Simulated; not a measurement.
**Run report: Si₁₃C₁₂, geometry relaxation (part 4 of 4)**

Si₁₃C₁₂ (slab, 25 atoms in the cell); DFT PBE, scalar-relativistic, plane waves, PAW, PAW set soft_1, spin-polarised; cutoff 420 eV, 6×6×1 k-mesh, Gaussian smearing of 0.05 eV, collinear spins. The structure derives from an entry of the Crystallography Open Database. The input holds or restrains some coordinates. Forces given for the steps count only the free coordinates.

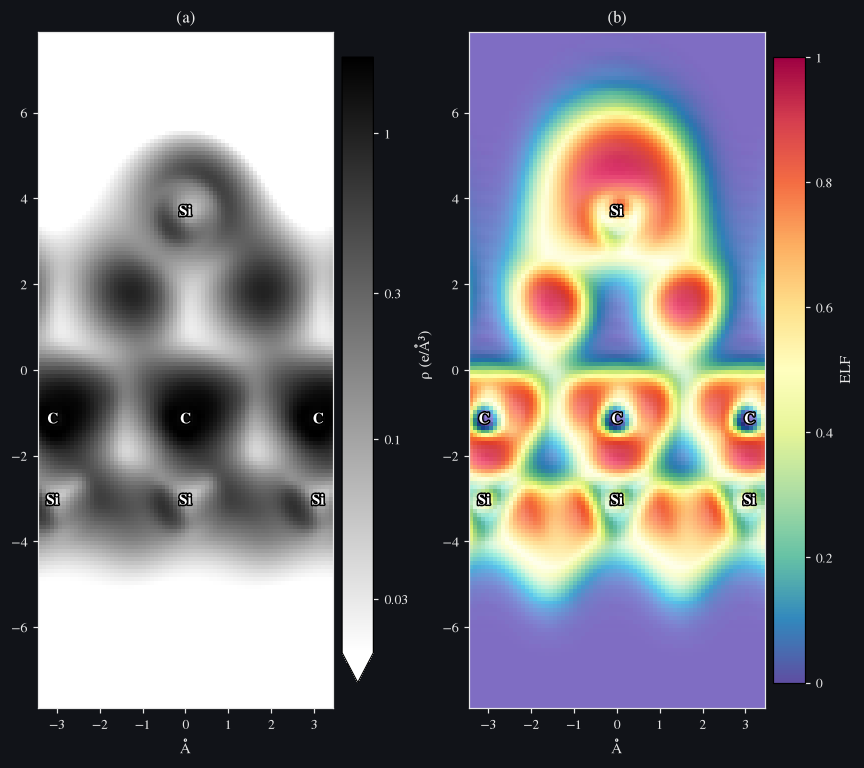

**Figure 1.** (a) valence charge density (pseudo); (b) electron localisation function on the (100) plane of the calculation cell, a cut from vacuum to vacuum. The section cuts through Si and C sites. The density dies away to nearly zero in the vacuum. In a PAW calculation such maps are meaningful between the atoms, not at the nuclei.

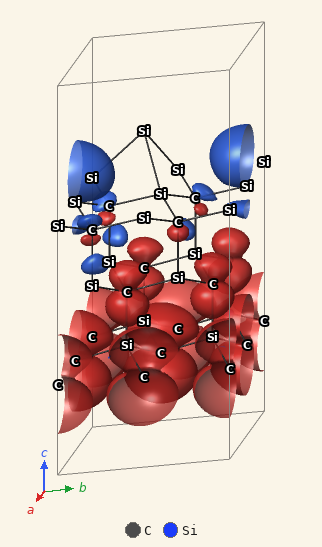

**Figure 2.** Isosurfaces of the magnetisation density (up minus down) at +0.01 (red) and −0.01 e/Å³ (blue), seen slightly off an axis. Sticks mark near contacts. The cell of the calculation (25 atoms) carries 3.1 μB net.

The PBE relaxation behind this (25 atoms in its input) needed 4.4 min of wall time on 4 threads of Arm Neoverse N1, with a peak memory of 1.7 GiB. Launch command: `dft run input.yaml --threads 4 --pin off --max-ram 12288MiB --backend cpu --events-out ev --progress --plain --runs-dir out`. The host was shared, and the program was a development build.
